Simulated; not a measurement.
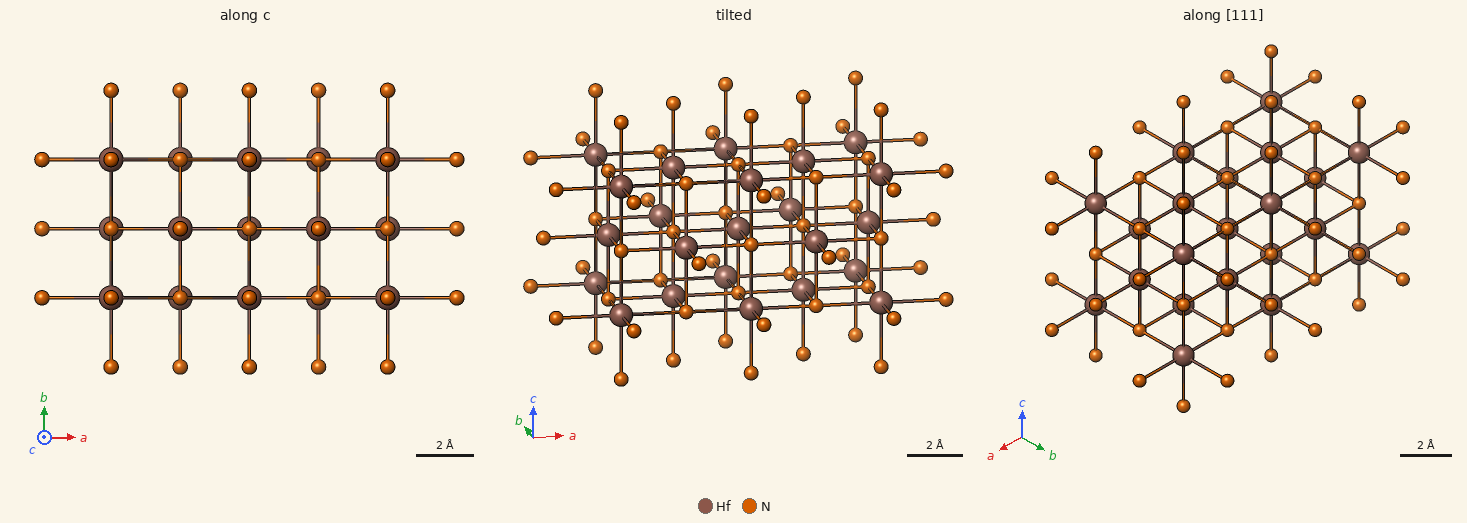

We look at a ball-and-stick model of the crystal along the c axis, slightly off an axis and along [111]. Shown are 2×1×1 repeats of the conventional unit cell, one of them outlined in solid lines. Some neighbours outside the box are added.

- The material is HfN.
- The structure has Fm-3m (No. 225) symmetry and a face-centred cubic lattice.
- Among the common structure types it is rock salt (NaCl type).
- The cell has 8 atoms, namely 4 Hf, 4 N.
- Hf is linked to six N in an octahedral arrangement at about 2.4 Å. N is linked to six Hf in an octahedral arrangement at about 2.4 Å. Not all metal-metal contacts are counted.
- The bonds build a three-dimensional framework.

The structure was taken from a structure as deposited in the Crystallography Open Database. The cell was then strained or its atoms displaced on purpose. A calculation with the program used it as input.

At this level of theory the cell isn't at rest (stretched, at -45 GPa), so its distances can differ from those at equilibrium, the more so the softer the solid.

Run time: the LDA single point behind this (2 atoms in its input) took 2.1 s of wall time on one thread (processor not recorded). The program was a development build.
